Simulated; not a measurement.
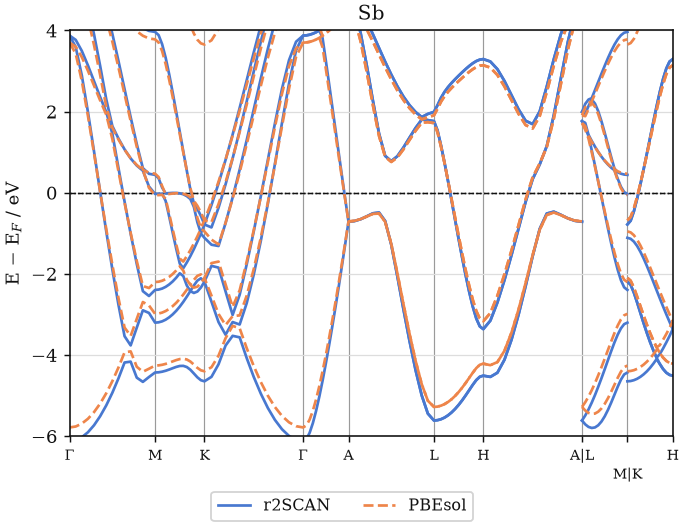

Band structures of hcp Sb, space group P6_3/mmc (No. 194), 2 atoms in the cell (a = 3.355 Å, c = 5.470 Å (hexagonal axes)), by two methods on the same cell. Each is counted from its own Fermi level.

> What changes from one method to the other?

Both give a metal. Levels within 1 eV of the Fermi level in either run differ by 0.04 eV on average and by 0.16 eV at most (at K). Filled levels 1 to 5 eV under it lie 0.19 eV deeper on average in r2SCAN than in PBEsol.

Settings. r2SCAN: built-in PAW, no spin polarisation, no spin-orbit coupling, 9×9×5 k mesh, 500 eV cutoff, Fermi-Dirac smearing of 0.05 eV. PBEsol: built-in PAW, no spin polarisation, no spin-orbit coupling, 9×9×5 k mesh, 420 eV cutoff, Fermi-Dirac smearing of 0.05 eV.

Spin-orbit coupling is left out, which matters for Sb. The PAW data sets were made with another functional. This isn't the form of Sb at room conditions, which is rhombohedral.

Wall-clock times with 2 atoms in the input: PBEsol band structure, 5.7 s on one thread of Intel Xeon at 2.3 GHz; r2SCAN band structure, 5.8 s on 2 threads of Arm Neoverse V1. The times give a sense of scale, and aren't a controlled comparison. The hosts were shared, and the program was a development build.
